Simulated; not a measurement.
```xyz
8
Lattice="3.7135 0.0000 0.0000 0.0000 3.7135 0.0000 0.0000 0.0000 7.3304" Properties=species:S:1:pos:R:3 pbc="T T T"
La    1.8567    0.0000    1.2973
La    0.0000    1.8567    6.0330
Ni    0.0000    0.0000    3.6652
Ni    1.8567    1.8567    3.6652
B     0.0000    1.8567    2.6528
B     1.8567    0.0000    4.6776
N     0.0000    1.8567    1.2056
N     1.8567    0.0000    6.1247
```

Space group P4/nmm; computed without spin polarisation.

The calculation used DFT PBEsol, scalar-relativistic, plane waves, PAW.

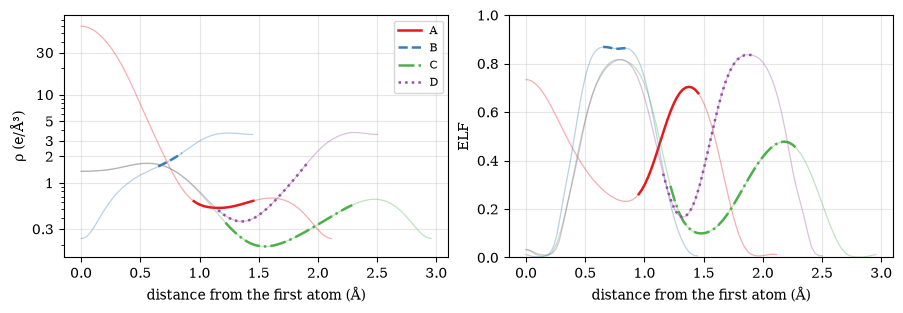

LaNiBN. Valence pseudo-density and ELF along straight lines between neighbouring atoms. Thin, pale parts lie inside the atomic spheres.

Core electrons are frozen (PAW), and the valence fields are smoothed inside the atomic spheres.

> Which curve belongs to which contact (B–N, La–B, La–N and Ni–B)? The first atom named is at distance zero.

Curve A: Ni–B (2.11 Å): the density is about 0.54 e/Å³ at the midpoint; the ELF peaks at about 0.70 in the valence shell of B, 0.7 Å from its nucleus, and is about 0.35 at the midpoint. Curve B: B–N (1.45 Å): ρ at the midpoint is about 1.7 e/Å³; the ELF peaks at about 0.85 between the atoms. Curve C: La–B (2.96 Å): ρ at the midpoint is about 0.2 e/Å³; the ELF is about 0.10 at the midpoint (no localised pair shows between them). Curve D: La–N (2.50 Å): the density is about 0.4 e/Å³ at the midpoint; the ELF is about 0.20 at the midpoint: no shared electron pair shows on this line.

The PBEsol cell relaxation behind this (8 atoms in its input) took 21 s of wall time on 8 threads of Intel Xeon Platinum 8259CL (Skylake/Cascade Lake), with a peak memory of 0.79 GiB. The command was `dft run input.yaml --threads 8 --pin off --max-ram 14336MiB --backend cpu --events-out ev --progress --plain --runs-dir out`. The host was shared, so the time is rough. The program was a development build.
